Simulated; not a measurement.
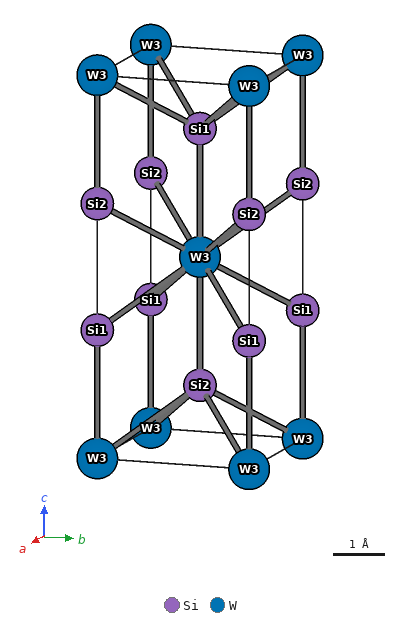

The structure as given in the input (ball-and-stick view of the cell 2 times as large as that of the calculation, set on its symmetry axes, seen slightly off an axis; atoms are numbered from 1 in the order of the input). An atom can appear more than once, as a periodic image.

## WSi2: a changed input and its effect

System: WSi2 (I4/mmm, 3 atoms in the cell).
Method of run 1: DFT, r2SCAN, plane waves, PAW, Ueff = 8 eV on W d, no spin polarisation.

The structure derives from an entry of the Crystallography Open Database. Text and figures count atoms from 1; the logs count them from 0 in places.

## The input, run 1
```yaml
crystal:
  lattice:
    - [4.5414542563, 0.0, 0.0]
    - [0.0, 4.5148876182, 0.0]
    - [2.2707271281, 1.1420443046, 1.96263509]
  atoms:
    - { symbol: Si, position: [0.6651751049, 0.3303502098, 0.6696497902] }
    - { symbol: Si, position: [0.3348248951, 0.6696497902, 0.3303502098] }
    - { symbol: W, position: [0.0, 0.0, 0.0] }
basis:
  ecutwfc: 500
kpoints:
  mp_grid: { grid: [8, 8, 17] }
hamiltonian:
  xc: r2scan
  hubbard: { sites: [{ species: W, l: d, u_eff: 8.0 }], double_counting: fll }
scf:
  occupations: { method: gaussian, width: 0.1 }
  mixing: { algorithm: anderson, beta: 0.1 }
output:
  forces: true
  eigenvalues: true
  stress: true
```

Command:
```bash
dft run input.yaml --threads 4 --pin off --max-ram 10240MiB --backend cpu --events-out ev --progress --plain --runs-dir out
```

Hardware: 4 threads of Intel Xeon @ 2.50GHz (Skylake/Cascade Lake), 32 GiB of memory available, shared host.

## Output, shortened to warnings, some set-up lines, iterations and results (run 1)
```
Warning: crystal.symmetry: narrowed to the stabiliser of the k-point mesh — unitary ops 16 → 2; excluded 14 operations that carry a point of the 8×8×17 mesh (shift [0, 0, 0]) off the mesh (the run samples exactly the mesh kpoints.mp_grid names, as under crystal.symmetry.detect: false, and its converged state has the mesh's symmetry, not the crystal's; ε∞, the Born charges and the force constants …
Basis set: ecut = 500 eV, 1023 PW (Γ), exchange–correlation on 144×144×96 points (64 copies of the dense FFT grid, shifted against one another)
Symmetry: 2 space group operations
k-points: 546 of 1088
Initial density: superposition of atomic densities (chi_scale 0.1, normalization cell, long waves kept (reshape's long-wave potential 0.00 eV rms))
[...]
SCF iter   1: F=—  HF=-11665.730723 eV  |F-HF|=—  |Δ(HF+E_count)|=         —  Δρ=5.69e-2  dr2=1.59e0  dr2_τ=5.18e-2  ethr=3.10e-3  ⟨swp⟩=5.1  Hψ=47437  notcnv=0
SCF iter   2: F=—  HF=-11665.900308 eV  |F-HF|=—  |Δ(HF+E_count)|=   1.70e-1  Δρ=5.07e-2  dr2=1.16e0  dr2_τ=1.41e-2  ethr=3.10e-3  ⟨swp⟩=2.0  Hψ=14002  notcnv=0  …
SCF iter   3: F=—  HF=-11666.118155 eV  |F-HF|=—  |Δ(HF+E_count)|=   2.18e-1  Δρ=3.23e-2  dr2=3.02e-1  dr2_τ=8.70e-3  ethr=3.10e-3  ⟨swp⟩=2.2  Hψ=12800  notcnv=0  defer=1  …
SCF iter   4: F=—  HF=-11666.356190 eV  |F-HF|=—  |Δ(HF+E_count)|=   2.38e-1  Δρ=2.52e-2  dr2=1.88e-1  dr2_τ=3.53e-3  ethr=1.37e-3  ⟨swp⟩=2.0  Hψ=14184  notcnv=0  defer=3  …
SCF iter   5: F=—  HF=-11666.755987 eV  |F-HF|=—  |Δ(HF+E_count)|=   4.00e-1  Δρ=1.47e-2  dr2=6.13e-2  dr2_τ=1.21e-3  ethr=8.55e-4  ⟨swp⟩=2.5  Hψ=15548  notcnv=0  defer=3  …
[... 9 lines ...]
SCF iter  15: F=—  HF=-11666.828154 eV  |F-HF|=—  |Δ(HF+E_count)|=   4.73e-7  Δρ=2.33e-5  dr2=2.16e-7  dr2_τ=9.03e-9  ethr=5.00e-9  ⟨swp⟩=2.0  Hψ=14191  notcnv=0  …
SCF iter  16: F=—  HF=-11666.828154 eV  |F-HF|=—  |Δ(HF+E_count)|=   1.12e-7  Δρ=1.67e-5  dr2=6.45e-8  dr2_τ=6.55e-9  ethr=4.55e-10  ⟨swp⟩=5.2  Hψ=30935  notcnv=0  …
SCF iter  17: F=—  HF=-11666.828154 eV  |F-HF|=—  |Δ(HF+E_count)|=   3.62e-8  Δρ=1.64e-5  dr2=4.65e-8  dr2_τ=8.75e-9  ethr=2.93e-10  ⟨swp⟩=4.1  Hψ=25897  notcnv=0  …
SCF iter  18: F=-11666.828154 eV  HF=-11666.828154 eV  |F-HF|=1.10e-8  |Δ(HF+E_count)|=   6.62e-8  Δρ=1.09e-5  dr2=2.06e-8  dr2_τ=4.39e-9  ethr=2.12e-10  ⟨swp⟩=4.4  Hψ=26465  …
SCF 1 converged in 18 iterations: F = -11666.828154 eV  dr2 = 2.06e-8
SCF converged after 18 iterations
Stability not checked: this state was not tested for a lower state beside it, because the mixer in use, unlike msr1, does not test its closes by its own steps (another_mixer; see scf.mixing.algorithm and scf.lower_state_search)
Free energy (F): -11666.828154 eV
Harris-Foulkes:  -11666.828154 eV  (|F-HF|=1.10e-8)
Internal energy: -11666.827763 eV  (E = F + TS)
E sigma→0 (E₀):  -11666.827959 eV
Entropy (-TS):   -0.000391 eV (-0.130 meV/atom)
Fermi energy:    16.467093 eV
--- Per-component energies (eV) ---
  E_band       = -93.430530
  E_kinetic    = 544.601472
  E_local      = -949.388044  (includes V_loc(G=0)·N_el)
  E_nonlocal   = 49.526607
  E_hartree    = 377.292430
  E_xc         = -356.998764
  E_vxc        = -367.475003  (∫ρ·V_xc dr)
  E_hubbard    = 9.213472  (on-site DFT+U / exact-exchange correction)
  E_vhub       = -3.781680  (the Hubbard potential's part of the band-sum identity)
  E_paw        = -9633.017460  (= ΣΔE_a)
  E_vpaw       = -139.584313  (= ΣTr[D̂ρ^β])
  E_aug_tail   = -0.000048  (compensation charges beyond the density's cutoff)
  E_vtau       = 18.085883  (kinetic-family band-sum trace: ∫τ·v_τ [+ j·A + Jᵃ·Aᵃ] dr)
  E_ewald      = -1707.316613
  E_core_change = -0.740815  (= ΣΔE_core)
  E_smearing   = -0.000391  (= −TS)
  E_closure    = -0.000000  (closes the sum)
  Σ components = -11666.828154   (vs F -11666.828154, Δ=0.00e0)
--- Forces (eV/Å), atoms counted from 1 ---
  atom   1  Si    -0.00003414    -0.50711591     0.29513528
  atom   2  Si     0.00003414     0.50711591    -0.29513528
  atom   3  W      0.00000000     0.00000000     0.00000000
  max |Σ_I F_I| component: 0.00e0 eV/Å
--- Stress (GPa, compression-positive) ---
        1.645816      -0.003981      -0.006812
       -0.003981      -1.790000       2.006844
       -0.006812       2.006848       0.489725
  P = ⅓ Tr σ = 0.1152 GPa (1.152 kbar)
Occupation matrices written to [file]
```

The input of run 2 differs as follows (lines with − go, lines with + come):
```diff
-  hubbard: { sites: [{ species: W, l: d, u_eff: 8.0 }], double_counting: fll }
-  mixing: { algorithm: anderson, beta: 0.1 }
+  write_density: true
+  write_potential: true
+  elf: true
+  volumetric_format: npy
```

Predict how the results change.

The total energies belong to different models, so their difference says nothing on which is more stable or more accurate. The largest force goes from 0.587 to 0.004 eV/Å. The SCF takes 6 iterations against 18. On the same kind of shared host run 2 took about 0.48 times as long. The two runs start from different initial densities, which also moves the count.

## Output, shortened to warnings, some set-up lines, iterations and results (run 2)
```
Warning: crystal.symmetry: narrowed to the stabiliser of the k-point mesh — unitary ops 16 → 2; excluded 14 operations that carry a point of the 8×8×17 mesh (shift [0, 0, 0]) off the mesh (the run samples exactly the mesh kpoints.mp_grid names, as under crystal.symmetry.detect: false, and its converged state has the mesh's symmetry, not the crystal's; ε∞, the Born charges and the force constants …
Basis set: ecut = 500 eV, 1023 PW (Γ), exchange–correlation on 144×144×96 points (64 copies of the dense FFT grid, shifted against one another)
Symmetry: 2 space group operations
k-points: 546 of 1088
Initial density: superposition of atomic densities (neutral atoms: chi_scale 0, normalization atom), corrected by the library's trained network
[...]
SCF iter   1: F=—  HF=-11676.313776 eV  |F-HF|=—  |Δ(HF+E_count)|=         —  Δρ=9.63e-3  dr2=5.62e-2  dr2_τ=8.62e-2  ethr=1.77e-3  ⟨swp⟩=5.1  Hψ=47711  notcnv=0
SCF iter   2: F=—  HF=-11676.366526 eV  |F-HF|=—  |Δ(HF+E_count)|=   5.27e-2  Δρ=4.56e-3  dr2=7.03e-3  dr2_τ=8.74e-4  ethr=2.55e-4  ⟨swp⟩=2.0  Hψ=18415  notcnv=0  defer=3
SCF iter   3: F=—  HF=-11676.367079 eV  |F-HF|=—  |Δ(HF+E_count)|=   5.54e-4  Δρ=1.95e-3  dr2=1.20e-3  dr2_τ=6.21e-5  ethr=3.19e-5  ⟨swp⟩=2.3  Hψ=12011  notcnv=0  defer=3
SCF iter   4: F=—  HF=-11676.367005 eV  |F-HF|=—  |Δ(HF+E_count)|=   7.47e-5  Δρ=2.35e-4  dr2=2.62e-5  dr2_τ=1.33e-6  ethr=5.45e-6  ⟨swp⟩=2.3  Hψ=12473  notcnv=0  defer=3
SCF iter   5: F=—  HF=-11676.367004 eV  |F-HF|=—  |Δ(HF+E_count)|=   3.71e-7  Δρ=2.77e-5  dr2=1.71e-7  dr2_τ=7.80e-8  ethr=1.19e-7  ⟨swp⟩=2.0  Hψ=11995  notcnv=0  defer=3
SCF iter   6: F=-11676.367004 eV  HF=-11676.367004 eV  |F-HF|=1.18e-8  |Δ(HF+E_count)|=   1.52e-7  Δρ=6.91e-6  dr2=1.68e-8  dr2_τ=3.62e-10  ethr=4.55e-10  ⟨swp⟩=10.6  …
SCF 1 converged in 6 iterations: F = -11676.367004 eV  dr2 = 1.68e-8
SCF converged after 6 iterations
Free energy (F): -11676.367004 eV
Harris-Foulkes:  -11676.367004 eV  (|F-HF|=1.18e-8)
Internal energy: -11676.365320 eV  (E = F + TS)
E sigma→0 (E₀):  -11676.366162 eV
Entropy (-TS):   -0.001684 eV (-0.561 meV/atom)
Fermi energy:    16.776895 eV
--- Per-component energies (eV) ---
  E_band       = -94.603846
  E_kinetic    = 542.753428
  E_local      = -943.416391  (includes V_loc(G=0)·N_el)
  E_nonlocal   = 49.259110
  E_hartree    = 372.461600
  E_xc         = -356.794949
  E_vxc        = -367.145452  (∫ρ·V_xc dr)
  E_paw        = -9632.570643  (= ΣΔE_a)
  E_vpaw       = -139.022443  (= ΣTr[D̂ρ^β])
  E_aug_tail   = -0.000047  (compensation charges beyond the density's cutoff)
  E_vtau       = 18.042592  (kinetic-family band-sum trace: ∫τ·v_τ [+ j·A + Jᵃ·Aᵃ] dr)
  E_ewald      = -1707.316613
  E_core_change = -0.740815  (= ΣΔE_core)
  E_smearing   = -0.001684  (= −TS)
  E_closure    = -0.000000  (closes the sum)
  Σ components = -11676.367004   (vs F -11676.367004, Δ=0.00e0)
--- Forces (eV/Å), atoms counted from 1 ---
  atom   1  Si     0.00029092    -0.00348102     0.00280764
  atom   2  Si    -0.00029092     0.00348102    -0.00280764
  atom   3  W      0.00000000     0.00000000     0.00000000
  max |Σ_I F_I| component: 0.00e0 eV/Å
--- Stress (GPa, compression-positive) ---
       -0.007728      -0.006200      -0.005134
       -0.006200       0.013925       0.040394
       -0.005134       0.040393       0.067154
  P = ⅓ Tr σ = 0.0245 GPa (0.245 kbar)
```

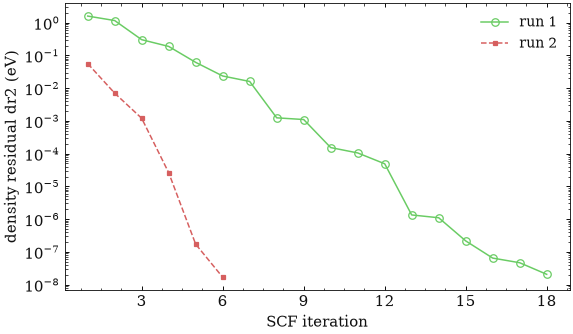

Convergence of the two runs: density residual dr2 against the SCF iteration. Run 1 takes 18 iterations in all, and run 2 takes 6.

## The two runs side by side

```tsv
quantity	run 1	run 2
outcome	converged	converged
free energy per atom (eV)	−3888.9427	−3892.1223
energy per atom, smearing taken to zero (eV)	−3888.9427	−3892.1221
gap on the mesh (eV)	0.00	0.00
pressure (GPa)	0.12	0.02
largest force (eV/Å)	0.587	0.004
SCF iterations	18	6
irreducible k-points	546	546
plane waves at Γ	1023	1023
wall time (shared host)	26 s	12 s
```

For both runs: Warnings: the k-point mesh lowers the symmetry that the run can use. Spin–orbit coupling is left out, which matters for W.
